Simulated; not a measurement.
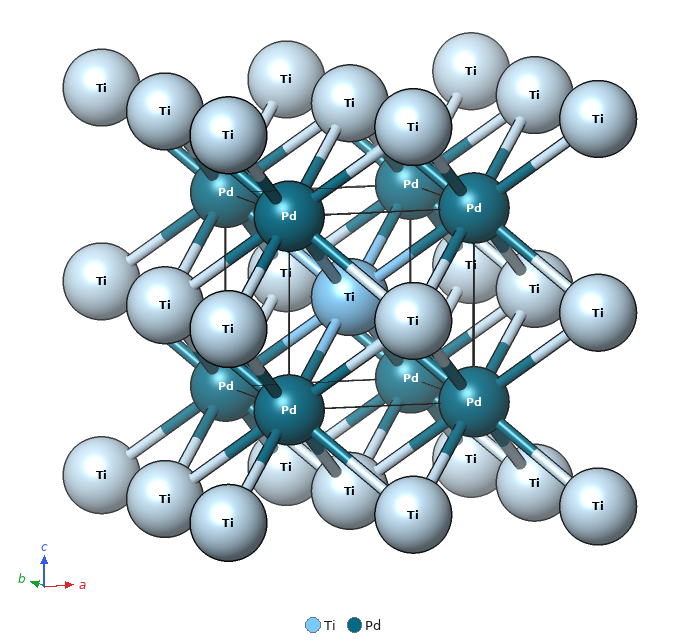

This ball-and-stick model is shown slightly off an axis. The conventional unit cell is outlined; an atom on or near a face, edge or corner is repeated at each equivalent position. Bonds that leave the box are completed with the atoms at their other ends, in fainter colours.

TiPd, caesium chloride (CsCl, B2) type, space group Pm-3m (No. 221), a = 3.176 Å, b = 3.176 Å, c = 3.176 Å, α = 90.00°, β = 90.00°, γ = 90.00°. The structure comes from a structure as deposited in the Crystallography Open Database. Earlier steps of the study may have refined or changed the cell and positions. It went into a calculation with the program.

This one geometry was computed with an electronic-structure code (DFT, plane waves, PAW) at four levels of theory: PBE, LDA, PBE with spin-orbit coupling and r2SCAN.

Q: Which level gives the highest pressure at this volume, and what does that say about its equilibrium volume?

A: Highest: PBE (0.0 GPa) and PBE with spin-orbit coupling (0.0 GPa), which points to the largest equilibrium volume. Lowest, with the smallest volume: LDA (-11.1 GPa). Levels within 0.5 GPa of each other can't be told apart.

Q: How does the band gap change with the level of theory?

A: All levels give a metal.

Q: Collect the results in a table.

A:
| level | cutoff (eV) | k-mesh of the run's cell | gap (eV) | pressure (GPa) |
| --- | --- | --- | --- | --- |
| PBE | 420 | 14×14×14 | metal | 0.0 |
| LDA | 420 | 14×14×14 | metal | -11.1 |
| PBE with spin-orbit coupling | 420 | 14×14×14 | metal | 0.0 |
| r2SCAN | 500 | 14×14×14 | metal | -3.1 |

Gaps are taken on the k-mesh, the band path or extra points of each run.

Wall times with 2 atoms in the input: LDA single point, 15 s; r2SCAN single point, 21 s; PBE single point, 22 s; PBE single point with spin-orbit coupling, 24 s. They ran on one thread of Arm Neoverse V1 or Intel Xeon Platinum 8488C (Sapphire Rapids). Launch command: `dft run input.yaml --threads 1 --pin off --max-ram 2560MiB --backend cpu --events-out ev --progress --plain --runs-dir out`. Each time covers all that its run computed. The hosts were shared with other jobs. The program was a development build.
